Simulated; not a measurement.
Take the following structure.

```xyz
8
Lattice="2.4665 0.0000 0.0000 -1.2333 2.1361 0.0000 0.0000 0.0000 58.6656" Properties=species:S:1:pos:R:3 pbc="T T T"
C     0.0000    0.0000   48.8488
C     1.2333    0.7120   48.8490
C     0.0000    0.0000    9.8167
C     0.0000    1.4240    9.8166
C     0.0000    0.0000   14.2153
C     1.2333    0.7120   14.2155
C     0.0000    0.0000   33.8488
C     0.0000    1.4240   33.8486
```

Say what kind of structure these coordinates give.

The element is carbon. The cell holds eight atoms. Around each C lie three C in a trigonal planar arrangement at 1.42 Å. The contacts within bonding distance build C layers parallel to (001).

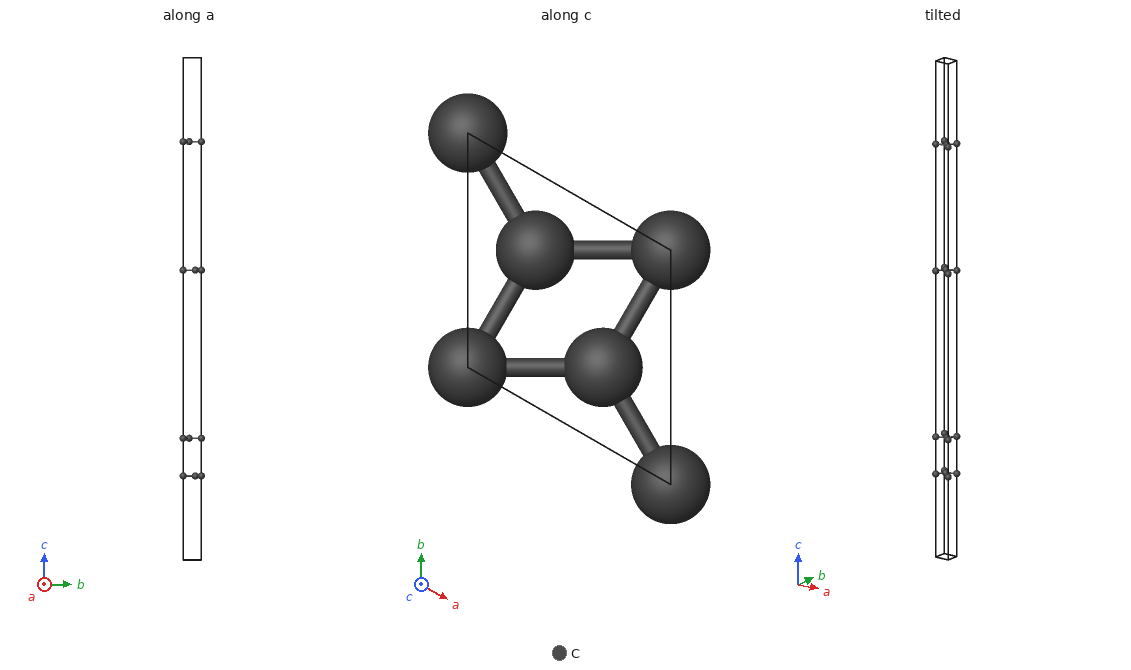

Ball-and-stick representation of a periodic structure, projected along the a axis, along the c axis and slightly off an axis. The lines enclose the simulation cell; boundary atoms appear with their images.

Source of the structure: a structure based on an entry of the Materials Project, from which, or from its relaxed cell, a slab was cut. The atoms were relaxed in a fixed cell with DFT PBE, scalar-relativistic, plane waves, PAW.

Cost: the PBE relaxation behind this (8 atoms in its input) took 26 s on one thread of Intel Xeon 6975P-C (Granite Rapids), with a peak memory of 0.56 GiB. The command was `dft run input.yaml --threads 1 --pin off --max-ram 2560MiB --backend cpu --events-out ev --progress --plain --runs-dir out`. The host was shared, and the program was a development build.
